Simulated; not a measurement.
**What a change does: single-point calculation on MoSe₂**

System: MoSe₂ (P6₃/mmc, 6 atoms in the cell).
Method of the first run: DFT PBE+D3(BJ), scalar-relativistic, plane waves, PAW, PAW set soft_1, no spin polarisation.

The structure derives from an entry of the Crystallography Open Database. Text and figures count atoms from 1; the logs count them from 0 in places.

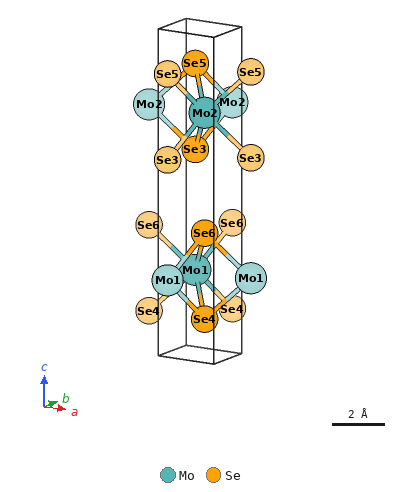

The structure as given in the input (ball-and-stick view of the cell of the calculation, seen slightly off an axis; neighbours outside the cell are drawn fainter; atoms are numbered from 1 in the order of the input).

## Input file, the first run
```yaml
crystal:
  lattice:
    - [3.2767175204, 0.0, 0.0]
    - [-1.6383587602, 2.8377206137, 0.0]
    - [0.0, 0.0, 12.7305867323]
  atoms:
    - { symbol: Mo, position: [0.3333333333, 0.6666666667, 0.25] }
    - { symbol: Mo, position: [0.6666666667, 0.3333333333, 0.75] }
    - { symbol: Se, position: [0.3333333333, 0.6666666667, 0.6184997403] }
    - { symbol: Se, position: [0.6666666667, 0.3333333333, 0.1184997403] }
    - { symbol: Se, position: [0.3333333333, 0.6666666667, 0.8815002597] }
    - { symbol: Se, position: [0.6666666667, 0.3333333333, 0.3815002597] }
basis:
  ecutwfc: 420
kpoints:
  mp_grid: { grid: [9, 9, 2] }
hamiltonian:
  xc: pbe
  pseudopotentials: { kind: paw, paw: { folder: soft_1 } }
  dispersion: d3bj
scf:
  occupations: { method: gaussian, width: 0.05 }
output:
  forces: true
  stress: true
  eigenvalues: true
```

Launched with:
```bash
dft run input.yaml --threads 2 --pin off --max-ram 4096MiB --backend cpu --events-out ev --progress --plain --runs-dir out
```

Hardware: 2 threads of Arm Neoverse N1, 98 GiB of memory available, shared host.

## Output, shortened to warnings, some set-up lines, iterations and results (the first run)
```
Basis set: ecut = 420 eV, 2347 PW (Γ), exchange–correlation on 48×48×180 points (8 copies of the dense FFT grid, shifted against one another)
Symmetry: 24 space group operations
k-points: 24 of 162
Initial density: superposition of atomic densities (chi_scale 0.1, normalization cell, long waves kept (reshape's long-wave potential 0.08 eV rms))
[...]
SCF iter   1: F=—  HF=-31796.689059 eV  |F-HF|=—  |Δ(HF+E_count)|=         —  Δρ=4.23e-2  dr2=5.70e0  ethr=3.10e-3  ⟨swp⟩=6.6  Hψ=4810  notcnv=0
SCF iter   2: F=—  HF=-31795.699491 eV  |F-HF|=—  |Δ(HF+E_count)|=   9.90e-1  Δρ=2.69e-2  dr2=1.47e0  ethr=3.10e-3  ⟨swp⟩=2.0  Hψ=1862  notcnv=0  defer=47
SCF iter   3: F=—  HF=-31795.374671 eV  |F-HF|=—  |Δ(HF+E_count)|=   3.25e-1  Δρ=1.44e-2  dr2=7.47e-1  ethr=1.60e-3  ⟨swp⟩=2.4  Hψ=2084  notcnv=0
SCF iter   4: F=—  HF=-31795.282194 eV  |F-HF|=—  |Δ(HF+E_count)|=   9.25e-2  Δρ=3.69e-3  dr2=1.91e-2  ethr=8.12e-4  ⟨swp⟩=2.1  Hψ=1685  notcnv=0  defer=22
SCF iter   5: F=—  HF=-31795.283763 eV  |F-HF|=—  |Δ(HF+E_count)|=   1.57e-3  Δρ=8.74e-4  dr2=2.70e-3  ethr=2.07e-5  ⟨swp⟩=2.2  Hψ=2324  notcnv=0  defer=53
SCF iter   6: F=—  HF=-31795.284308 eV  |F-HF|=—  |Δ(HF+E_count)|=   5.45e-4  Δρ=3.76e-4  dr2=2.00e-4  ethr=2.93e-6  ⟨swp⟩=2.0  Hψ=2297  notcnv=0  defer=53
SCF iter   7: F=—  HF=-31795.284317 eV  |F-HF|=—  |Δ(HF+E_count)|=   9.09e-6  Δρ=1.50e-4  dr2=5.94e-5  ethr=2.17e-7  ⟨swp⟩=2.0  Hψ=2299  notcnv=0  defer=53
SCF iter   8: F=—  HF=-31795.284324 eV  |F-HF|=—  |Δ(HF+E_count)|=   7.57e-6  Δρ=5.49e-5  dr2=2.59e-6  ethr=6.46e-8  ⟨swp⟩=2.0  Hψ=1617  notcnv=0  defer=53
SCF iter   9: F=—  HF=-31795.284331 eV  |F-HF|=—  |Δ(HF+E_count)|=   6.43e-6  Δρ=1.26e-5  dr2=1.53e-7  ethr=2.81e-9  ⟨swp⟩=2.1  Hψ=1677  notcnv=0  defer=53
SCF iter  10: F=-31795.284331 eV  HF=-31795.284331 eV  |F-HF|=1.06e-8  |Δ(HF+E_count)|=   1.96e-7  Δρ=4.00e-6  dr2=1.27e-8  ethr=1.09e-10  ⟨swp⟩=8.2  Hψ=5499  notcnv=0
SCF 1 converged in 10 iterations: F = -31795.284331 eV  dr2 = 1.27e-8
SCF converged after 10 iterations
Free energy (F): -31795.284331 eV
Harris-Foulkes:  -31795.284331 eV  (|F-HF|=1.06e-8)
Internal energy: -31795.284331 eV  (E = F + TS)
E sigma→0 (E₀):  -31795.284331 eV
Fermi energy:    12.928735 eV
--- Per-component energies (eV) ---
  E_band       = -1624.449227
  E_kinetic    = 1290.703610
  E_local      = -12326.999263  (includes V_loc(G=0)·N_el)
  E_nonlocal   = -1119.741990
  E_hartree    = 6203.596155
  E_xc         = -695.317515
  E_vxc        = -804.377477  (∫ρ·V_xc dr)
  E_paw        = -14943.736257  (= ΣΔE_a)
  E_vpaw       = -1071.227810  (= ΣTr[D̂ρ^β])
  E_aug_tail   = -0.001459  (compensation charges beyond the density's cutoff)
  E_ewald      = -10200.910959
  E_disp       = -2.876653  (pairwise vdW)
  E_smearing   = -0.000000  (= −TS)
  E_closure    = 0.000000  (closes the sum)
  Σ components = -31795.284331   (vs F -31795.284331, Δ=0.00e0)
--- Forces (eV/Å), atoms counted from 1 ---
  atom   1  Mo     0.00000000    -0.00000000    -0.00000000
  atom   2  Mo     0.00000000     0.00000000     0.00000000
  atom   3  Se     0.00000000    -0.00000000     0.00115822
  atom   4  Se     0.00000000     0.00000000     0.00115822
  atom   5  Se    -0.00000000    -0.00000000    -0.00115822
  atom   6  Se     0.00000000     0.00000000    -0.00115822
  max |Σ_I F_I| component: 8.10e-18 eV/Å
--- Stress (GPa, compression-positive) ---
        0.008628       0.000000      -0.000000
        0.000000       0.008628       0.000000
       -0.000000       0.000000      -0.004775
  P = ⅓ Tr σ = 0.0042 GPa (0.042 kbar)
```

The second run used a changed input.

## The two runs side by side

| quantity | the first run | the second run |
| --- | --- | --- |
| outcome | converged | converged |
| free energy per atom (eV) | −5299.2141 | −5299.2141 |
| gap on the mesh (eV) | 0.85 | 0.77 |
| pressure (GPa) | 0.00 | 0.00 |
| largest force (eV/Å) | 0.001 | 0.001 |
| SCF iterations | 10 | 10 |
| irreducible k-points | 24 | 57 |
| plane waves at Γ | 2347 | 2347 |
| wall time (shared host) | 9.9 s | 23 s |

What was changed in the input?

The change (lines with − go, lines with + come):
```diff
-  mp_grid: { grid: [9, 9, 2] }
+  mp_grid: { grid: [12, 12, 4] }
```

The free energy of the second run is 0.09 meV per atom lower, which measures how much it depends on this numerical setting. The gap on the mesh goes from 0.85 to 0.77 eV. The number of SCF iterations is the same. The irreducible k-points go from 24 to 57. On the same kind of shared host the second run took about 2.3 times as long.

## Output, shortened to warnings, some set-up lines, iterations and results (the second run)
```
Basis set: ecut = 420 eV, 2347 PW (Γ), exchange–correlation on 48×48×180 points (8 copies of the dense FFT grid, shifted against one another)
Symmetry: 24 space group operations
k-points: 57 of 576
Initial density: superposition of atomic densities (chi_scale 0.1, normalization cell, long waves kept (reshape's long-wave potential 0.08 eV rms))
[...]
SCF iter   1: F=—  HF=-31796.689846 eV  |F-HF|=—  |Δ(HF+E_count)|=         —  Δρ=4.23e-2  dr2=5.70e0  ethr=3.10e-3  ⟨swp⟩=6.7  Hψ=11412  notcnv=0
SCF iter   2: F=—  HF=-31795.699784 eV  |F-HF|=—  |Δ(HF+E_count)|=   9.90e-1  Δρ=2.69e-2  dr2=1.47e0  ethr=3.10e-3  ⟨swp⟩=2.0  Hψ=4366  notcnv=0  defer=113
SCF iter   3: F=—  HF=-31795.375178 eV  |F-HF|=—  |Δ(HF+E_count)|=   3.25e-1  Δρ=1.44e-2  dr2=7.47e-1  ethr=1.60e-3  ⟨swp⟩=2.5  Hψ=4970  notcnv=0
SCF iter   4: F=—  HF=-31795.282804 eV  |F-HF|=—  |Δ(HF+E_count)|=   9.24e-2  Δρ=3.70e-3  dr2=1.91e-2  ethr=8.12e-4  ⟨swp⟩=2.0  Hψ=3976  notcnv=0  defer=48
SCF iter   5: F=—  HF=-31795.284325 eV  |F-HF|=—  |Δ(HF+E_count)|=   1.52e-3  Δρ=8.78e-4  dr2=2.76e-3  ethr=2.08e-5  ⟨swp⟩=2.2  Hψ=5632  notcnv=0  defer=129
SCF iter   6: F=—  HF=-31795.284846 eV  |F-HF|=—  |Δ(HF+E_count)|=   5.22e-4  Δρ=3.80e-4  dr2=2.06e-4  ethr=3.00e-6  ⟨swp⟩=2.0  Hψ=5455  notcnv=0  defer=129
SCF iter   7: F=—  HF=-31795.284860 eV  |F-HF|=—  |Δ(HF+E_count)|=   1.36e-5  Δρ=1.53e-4  dr2=6.23e-5  ethr=2.24e-7  ⟨swp⟩=2.0  Hψ=5457  notcnv=0  defer=129
SCF iter   8: F=—  HF=-31795.284866 eV  |F-HF|=—  |Δ(HF+E_count)|=   6.40e-6  Δρ=5.51e-5  dr2=2.61e-6  ethr=6.77e-8  ⟨swp⟩=2.0  Hψ=3835  notcnv=0  defer=129
SCF iter   9: F=—  HF=-31795.284873 eV  |F-HF|=—  |Δ(HF+E_count)|=   6.47e-6  Δρ=1.26e-5  dr2=1.52e-7  ethr=2.83e-9  ⟨swp⟩=2.1  Hψ=3979  notcnv=0  defer=129
SCF iter  10: F=-31795.284873 eV  HF=-31795.284873 eV  |F-HF|=1.06e-8  |Δ(HF+E_count)|=   1.97e-7  Δρ=4.03e-6  dr2=1.29e-8  ethr=1.09e-10  ⟨swp⟩=8.2  Hψ=13048  notcnv=0
SCF 1 converged in 10 iterations: F = -31795.284873 eV  dr2 = 1.29e-8
SCF converged after 10 iterations
Free energy (F): -31795.284873 eV
Harris-Foulkes:  -31795.284873 eV  (|F-HF|=1.06e-8)
Internal energy: -31795.284873 eV  (E = F + TS)
E sigma→0 (E₀):  -31795.284873 eV
Fermi energy:    12.889970 eV
--- Per-component energies (eV) ---
  E_band       = -1624.460498
  E_kinetic    = 1290.699271
  E_local      = -12326.986396  (includes V_loc(G=0)·N_el)
  E_nonlocal   = -1119.741110
  E_hartree    = 6203.585566
  E_xc         = -695.316389
  E_vxc        = -804.376073  (∫ρ·V_xc dr)
  E_paw        = -14943.736745  (= ΣΔE_a)
  E_vpaw       = -1071.228685  (= ΣTr[D̂ρ^β])
  E_aug_tail   = -0.001459  (compensation charges beyond the density's cutoff)
  E_ewald      = -10200.910959
  E_disp       = -2.876653  (pairwise vdW)
  E_smearing   = -0.000000  (= −TS)
  E_closure    = -0.000000  (closes the sum)
  Σ components = -31795.284873   (vs F -31795.284873, Δ=0.00e0)
--- Forces (eV/Å), atoms counted from 1 ---
  atom   1  Mo    -0.00000000    -0.00000000    -0.00000000
  atom   2  Mo     0.00000000     0.00000000     0.00000000
  atom   3  Se     0.00000000    -0.00000000     0.00084922
  atom   4  Se    -0.00000000     0.00000000     0.00084922
  atom   5  Se     0.00000000    -0.00000000    -0.00084922
  atom   6  Se     0.00000000     0.00000000    -0.00084922
  max |Σ_I F_I| component: 4.63e-18 eV/Å
--- Stress (GPa, compression-positive) ---
        0.007713       0.000000       0.000000
       -0.000000       0.007713      -0.000000
        0.000000      -0.000000      -0.013230
  P = ⅓ Tr σ = 0.0007 GPa (0.007 kbar)
```
